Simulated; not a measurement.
# SnO: single-point calculation

- system: SnO (C2, 4 atoms in the cell)
- method: DFT PBEsol+D3(BJ), scalar-relativistic, plane waves, PAW, no spin polarisation

The structure derives from an entry of the Crystallography Open Database. It belongs to a series of runs on one base structure; here: atom 3 (O) moved +0.338 A towards its neighbour atom 4 (O) at 2.666 A. Figures and captions count atoms from 1; the log counts them from 0 in places.

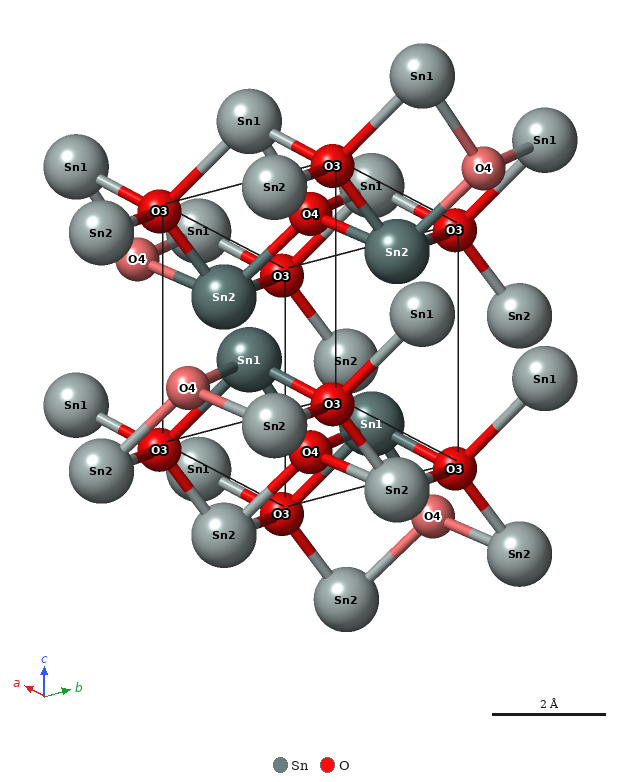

*The structure (ball-and-stick view of the cell of the calculation, seen at an oblique angle; neighbours outside the cell are drawn fainter; atoms are numbered from 1 in the order of the input). An atom can appear more than once, as a periodic image.*

### Key numbers

| quantity | value |
| --- | --- |
| outcome | converged |
| space group (tolerance 0.01 Å) | C2 (5) |
| electrons treated | 40 |
| free energy | −13021.8054 eV |
| Fermi energy | 11.002 eV |
| gap on the k-point mesh | none (metallic) |
| pressure | 3.98 GPa |
| largest force (length of the vector) | 3.266 eV/Å |
| hardware | 1 thread of Intel Xeon (Granite Rapids), 32 GiB of memory available, shared host |
| wall time | 35 s |
| peak memory | 0.8 GiB |

### Input
```yaml
crystal:
  lattice:
    - [3.7703910616, 0.0, 0.0]
    - [0.0, 3.7703910616, 0.0]
    - [0.0, 0.0, 4.5633702865]
  atoms:
    - { symbol: Sn, position: [0.0, 0.5, 0.2532585894] }
    - { symbol: Sn, position: [0.5, 0.0, 0.7467414106] }
    - { symbol: O, position: [-0.063295434, -0.063295434, 0.0] }
    - { symbol: O, position: [0.5, 0.5, 0.0] }
basis:
  ecutwfc: 420
kpoints:
  mp_grid: { grid: [12, 12, 10] }
hamiltonian:
  xc: pbesol
  dispersion: d3bj
scf:
  occupations: { method: gaussian, width: 0.15 }
output:
  forces: true
  stress: true
  eigenvalues: true
  write_density: true
  write_potential: true
  elf: true
  volumetric_format: npy
```

Command:
```bash
dft run input.yaml --threads 1 --pin off --max-ram 2560MiB --backend cpu --events-out ev --progress --plain --runs-dir out
```

### What the program printed
```
Engine: dft, x86_64-unknown-linux-gnu
Pseudopotentials: kind: paw
Pseudopotential: Sn, paw, valence charge 14, recommended cutoff 420 eV (normal), Sn.paw
Pseudopotential: O, paw, valence charge 6, recommended cutoff 420 eV (normal), O.paw
Functional definition: PBEsol
  exchange = pbesol_x
  correlation = pbesol_c
Crystal: 4 atoms, lattice volume = 64.872 Å³
Basis set: ecut = 420 eV, 1239 PW (Γ), exchange–correlation on 54×54×64 points (8 copies of the dense FFT grid, shifted against one another)
Bands: 24, of which v1, the nominal top of the filled ones, is band 20 counted from 1 (19 counted from 0)
Symmetry: 2 space group operations
Space group: C2 (ITA 5), of the structure as read, at distance tolerance 4.0e-5 Å
k-points: 398 of 1440 (time reversal used)
Non-local potential: Sn, projectors of the file, l = 0: 2, l = 1: 2, l = 2: 2, l = 3: 2
Non-local potential: O, projectors of the file, l = 0: 2, l = 1: 2, l = 2: 1
PAW form: soft (Blöchl's): semilocal exchange-correlation on the pseudo side does not see the compensation charge
PAW frozen core: Sn, regenerated for the run's functional, and the local potential with it (the file was generated under x = pbe(κ = 0.804, μ = 0.2195149727645171), c = pbe(β = 0.06672455060314922))
PAW frozen core: O, regenerated for the run's functional, and the local potential with it (the file was generated under x = pbe(κ = 0.804, μ = 0.2195149727645171), c = pbe(β = 0.06672455060314922))
PAW one-centre angular grid: Sn, 590 points (default); XC on 64 Gauss nodes
PAW one-centre angular grid: O, 110 points (default); XC on 64 Gauss nodes
Initial density: superposition of atomic densities (neutral atoms: chi_scale 0, normalization atom), corrected by the library's trained network
Initial wavefunctions: pseudopotential atomic-orbital guess
Functional: x = pbesol(κ = 0.804, μ = 0.12345679012345678), c = pbesol(β = 0.046)
SCF iter   1: F=—  HF=-13021.834452 eV  |F-HF|=—  |Δ(HF+E_count)|=         —  Δρ=1.50e-2  dr2=1.22e-1  ethr=1.77e-3  ⟨swp⟩=5.6  Hψ=41843  notcnv=0
preconditioner: auto → Kerker (q_TF=auto, 2.517 Å⁻¹)  [metal: Δε(μ)=0.019 eV  Ē_g=18.081 eV  σ=0.150 eV  W_gap=0.07  n_scr=18 (ndim 8)  ℏωp=29.2 eV  f_vac=0.004  D(μ)=0.38/eV (n_scr^D=0)]
SCF iter   2: F=—  HF=-13021.805820 eV  |F-HF|=—  |Δ(HF+E_count)|=   2.86e-2  Δρ=2.67e-3  dr2=2.68e-3  ethr=3.05e-4  ⟨swp⟩=2.0  Hψ=16580  notcnv=0
SCF iter   3: F=—  HF=-13021.805509 eV  |F-HF|=—  |Δ(HF+E_count)|=   3.11e-4  Δρ=1.34e-3  dr2=9.26e-4  ethr=6.71e-6  ⟨swp⟩=2.8  Hψ=17308  notcnv=0
SCF iter   4: F=—  HF=-13021.805425 eV  |F-HF|=—  |Δ(HF+E_count)|=   8.37e-5  Δρ=4.48e-4  dr2=1.52e-4  ethr=2.31e-6  ⟨swp⟩=2.0  Hψ=17523  notcnv=0
SCF iter   5: F=—  HF=-13021.805417 eV  |F-HF|=—  |Δ(HF+E_count)|=   8.59e-6  Δρ=2.63e-4  dr2=5.29e-5  ethr=3.81e-7  ⟨swp⟩=2.2  Hψ=13512  notcnv=0
SCF iter   6: F=—  HF=-13021.805407 eV  |F-HF|=—  |Δ(HF+E_count)|=   1.01e-5  Δρ=7.86e-5  dr2=5.80e-6  ethr=1.32e-7  ⟨swp⟩=2.1  Hψ=11889  notcnv=0
SCF iter   7: F=—  HF=-13021.805407 eV  |F-HF|=—  |Δ(HF+E_count)|=   7.59e-7  Δρ=2.08e-5  dr2=3.27e-7  ethr=1.45e-8  ⟨swp⟩=2.2  Hψ=12665  notcnv=0
SCF iter   8: F=-13021.805408 eV  HF=-13021.805408 eV  |F-HF|=1.88e-9  |Δ(HF+E_count)|=   1.20e-7  Δρ=4.31e-6  dr2=1.26e-8  ethr=2.50e-10  ⟨swp⟩=11.0  Hψ=70619  notcnv=0
SCF 1 converged in 8 iterations: F = -13021.805408 eV  dr2 = 1.26e-8
  greatest PAW one-centre occupation: 0.994 electrons in one spin orbital (limit 2), on the Sn atom at site 0 (counted from 0), in its partial waves of l = 2
```

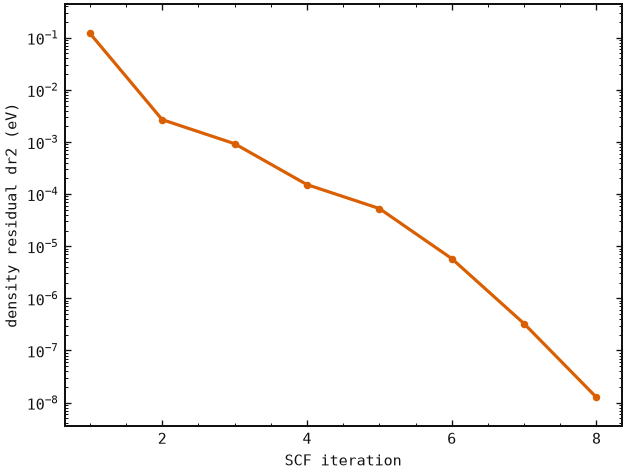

*Convergence of the self-consistent field: density residual dr2 against the SCF iteration.*

The residual falls at every step.

```
SCF converged after 8 iterations
Free energy (F): -13021.805408 eV
Harris-Foulkes:  -13021.805408 eV  (|F-HF|=1.88e-9)
Internal energy: -13021.801331 eV  (E = F + TS)
E sigma→0 (E₀):  -13021.803369 eV
Entropy (-TS):   -0.004077 eV (-1.019 meV/atom)
Fermi energy:    11.002476 eV
--- Per-component energies (eV) ---
  E_band       = -148.047986
  E_kinetic    = 727.375153
  E_local      = -2433.484762  (includes V_loc(G=0)·N_el)
  E_nonlocal   = 37.052479
  E_hartree    = 1343.078155
  E_xc         = -905.206320
  E_vxc        = -382.185789  (∫ρ·V_xc dr)
  E_paw        = -8436.540924  (= ΣΔE_a)
  E_vpaw       = -782.963399  (= ΣTr[D̂ρ^β])
  E_aug_tail   = 0.004859  (compensation charges beyond the density's cutoff)
  E_ewald      = -3353.786463
  E_disp       = -0.933762  (pairwise vdW)
  E_core_change = 0.640255  (= ΣΔE_core)
  E_smearing   = -0.004077  (= −TS)
  E_closure    = 0.000000  (closes the sum)
  Σ components = -13021.805408   (vs F -13021.805408, Δ=0.00e0)
--- Forces (eV/Å), atoms counted from 1 ---
  atom   1  Sn    -0.07221826    -0.94123463     0.45364809
  atom   2  Sn    -0.94123463    -0.07221826    -0.45364809
  atom   3  O      2.30912672     2.30912672     0.00000000
  atom   4  O     -1.29570795    -1.29570795     0.00000000
  max |Σ_I F_I| component: 3.41e-5 eV/Å
--- Stress (GPa, compression-positive) ---
        4.689366       1.616238       3.161220
        1.616238       4.689366      -3.161220
        3.161217      -3.161217       2.562508
  P = ⅓ Tr σ = 3.9804 GPa (39.804 kbar)
--- Band table (eV; the first three rows and the last of 398) ---
  k-point 0: bands = ["-11.1744", "-10.7934", "-10.6438", "-10.6137", "-10.5879", "-10.5608", "-10.4975", "-10.4823", "-10.4493", "-10.4423", "-9.4059", "-6.4319", "2.9481", "3.6119", "4.5648", "4.7055", "7.1742", "7.6412", "8.0983", "11.0955", "13.0717", "14.9894", "15.4883", "16.5640"]
  k-point 1: bands = ["-11.1715", "-10.7913", "-10.6412", "-10.6164", "-10.5864", "-10.5585", "-10.4997", "-10.4841", "-10.4531", "-10.4444", "-9.3994", "-6.4317", "2.4919", "4.0304", "4.5782", "4.8675", "7.1679", "7.6385", "8.0966", "11.0241", "12.9688", "14.7011", "15.1657", "16.3941"]
  k-point 2: bands = ["-11.1637", "-10.7855", "-10.6363", "-10.6211", "-10.5822", "-10.5524", "-10.5055", "-10.4891", "-10.4631", "-10.4509", "-9.3824", "-6.4310", "1.9085", "4.3567", "4.6196", "5.4797", "7.1543", "7.6346", "8.0930", "10.7505", "12.7790", "14.2054", "14.6452", "15.8242"]
  k-point 397: bands = ["-11.2166", "-10.9864", "-10.5867", "-10.5729", "-10.5678", "-10.5476", "-10.5397", "-10.4984", "-10.4587", "-10.4565", "-7.5444", "-7.3870", "1.5996", "2.0143", "4.8985", "5.1000", "7.8327", "7.9148", "8.4076", "8.6506", "12.9809", "13.1641", "14.7176", "15.6195"]
```

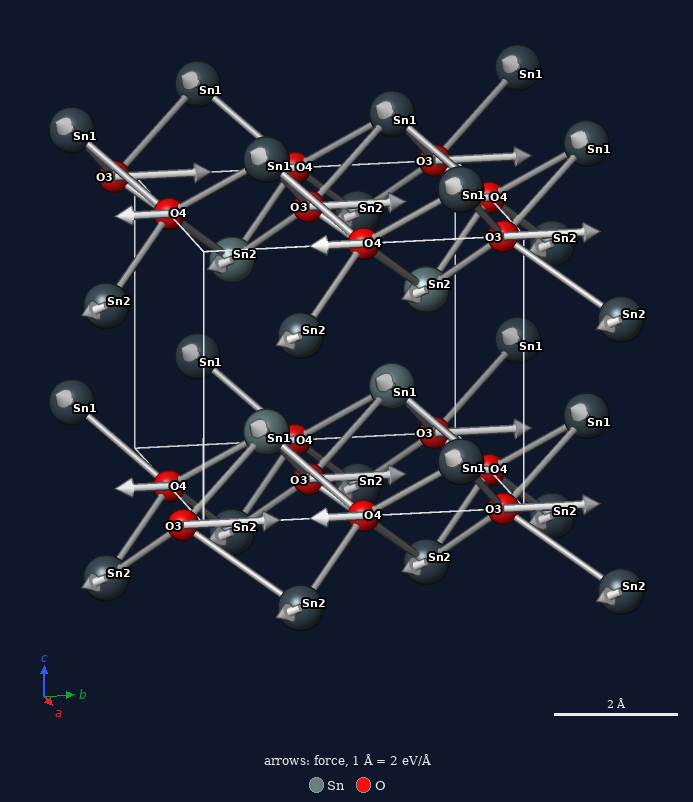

*Forces on the atoms as white arrows (ball-and-stick view of the cell 2 times as large as that of the calculation, set on its symmetry axes, seen slightly off an axis; neighbours outside the cell are drawn fainter; atoms are numbered from 1 in the order of the input).*

The largest act on O3 (3.27 eV/Å); O4 (1.83 eV/Å); Sn1, Sn2 (1.05 eV/Å). The geometry is not a stationary point of this energy.

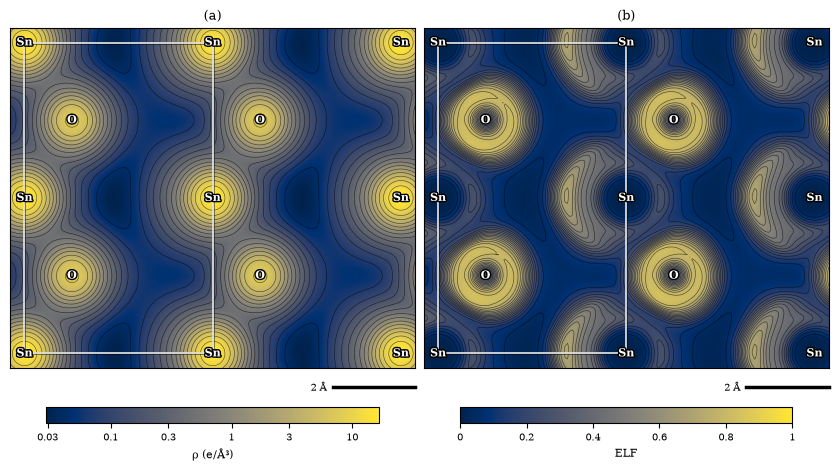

*(a) valence electron density; (b) electron localisation function on the (110) plane of the conventional cell.*

The section cuts through Sn and O sites. Sn–O (2.21 Å): ρ at the midpoint is about 0.49 e/Å³; the ELF is about 0.20 at the midpoint; no shared pair; the contact is polar. Away from the nuclei the density in this plane falls to 0.03 e/Å³ at its lowest. The fields are those of the smooth PAW valence density.

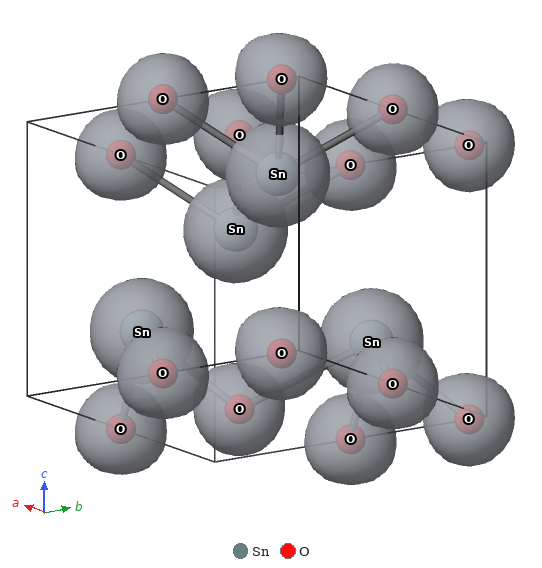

*Isosurface of the valence electron density at 1 e/Å³ (grey), seen at an oblique angle. Sticks mark near contacts. The outline is the cell set on symmetry axes.*

At this value the density breaks into separate islands; it holds about 70 % of the electrons treated as valence (semicore included). It is pinched off along the Sn–O (2.03 Å) and Sn–O (2.21 Å) contacts. On the grid the lowest density along these lines, outside the cores, is 0.71 e/Å³ (Sn–O, 2.03 Å) and 0.49 e/Å³ (Sn–O, 2.21 Å).
